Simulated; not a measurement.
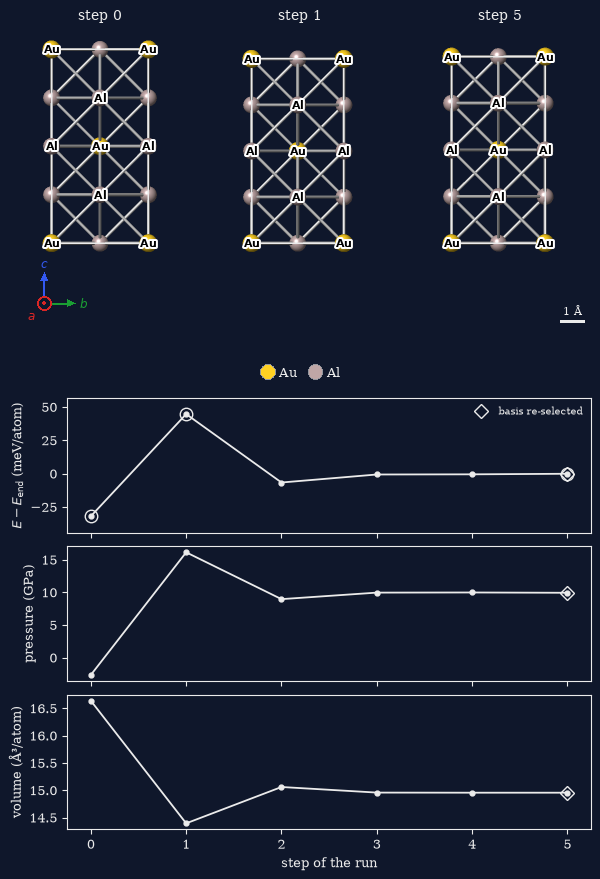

Frames of a relaxation of crystalline Al3Au (set up in I4/mmm), marked on the history of the run. A ball-and-stick model of the conventional cell (2 times the calculation's cell), seen along the a axis. Lengths and directions refer to the drawn axes.

The run lets cell and atoms move.

Method: Kohn-Sham DFT of a periodic cell, PBEsol, built-in PAW.

Input
```yaml
crystal:
  lattice:
    - [-2.025333, 2.025333, 4.0566]
    - [2.025333, -2.025333, 4.0566]
    - [2.025333, 2.025333, -4.0566]
  atoms:
    - { symbol: Au, position: [0.0, 0.0, 0.0] }
    - { symbol: Al, position: [0.5, 0.5, 0.0] }
    - { symbol: Al, position: [0.25, 0.75, 0.5] }
    - { symbol: Al, position: [0.75, 0.25, 0.5] }
hamiltonian:
  xc: pbesol
  pseudopotentials: { kind: paw }
kpoints:
  mp_grid: { grid: [9, 9, 9] }
scf:
  occupations: { method: fermi_dirac, width: 0.05 }
output:
  forces: true
  stress: true
  eigenvalues: true
  write_density: true
  write_potential: true
  elf: true
  volumetric_format: npy
relax:
  f_tol: 0.01
  max_steps: 40
  cell: { stress_tol: 0.05, p_target: 10.0 }
```

Launched with:
```bash
dft run input.yaml --threads 2 --pin off --max-ram 5632MiB --backend cpu --events-out ev --progress --plain --runs-dir out
```

**What happens along the run?**

The atoms keep their places relative to the cell (all moves are under 0.005 Å). The volume changes by −10.1 %, with a = b 4.051 → 3.914 Å (−3.4 %), c 8.113 → 7.811 Å (−3.7 %). Some distances before and after: Al–Al 2.866 → 2.765 Å, Al–Au 2.866 → 2.765 Å. The space group stays I4/mmm (No. 139). The energy rises by 31.9 meV per atom in 4 accepted moves (5 points after the start). With the target pressure of 10 GPa, the enthalpy E + pV changes by −73.2 meV per atom. All forces vanish by symmetry, so only the cell relaxes. Pressure: −2.62 GPa at the start and 9.95 GPa at the end. The SCF was repeated once at an unchanged geometry on a basis and grid sized afresh for the cell, which shifted the energy by 0.4 meV per atom at most. Energy changes below include the shifts from bases selected anew. From step 0 to 1: volume −13.5 %, energy +76.6 meV per atom. From step 1 to 5: volume +3.9 %, energy −44.8 meV per atom.

```csv
step,"E − E(0), meV/atom","pressure, GPa","volume, Å³/atom",note
0,0.00,-2.62,16.640,
1,76.61,16.15,14.397,
2,25.30,8.98,15.062,
3,31.31,9.98,14.959,
4,31.43,10.00,14.957,
5,31.86,9.95,14.957,"same geometry, new basis"
```

The PBEsol cell relaxation behind this (4 atoms in its input) took 21 s of wall time on 2 threads of Arm Neoverse V1, with a peak memory of 0.41 GiB. The host was shared, so the time is rough. The program was a development build.
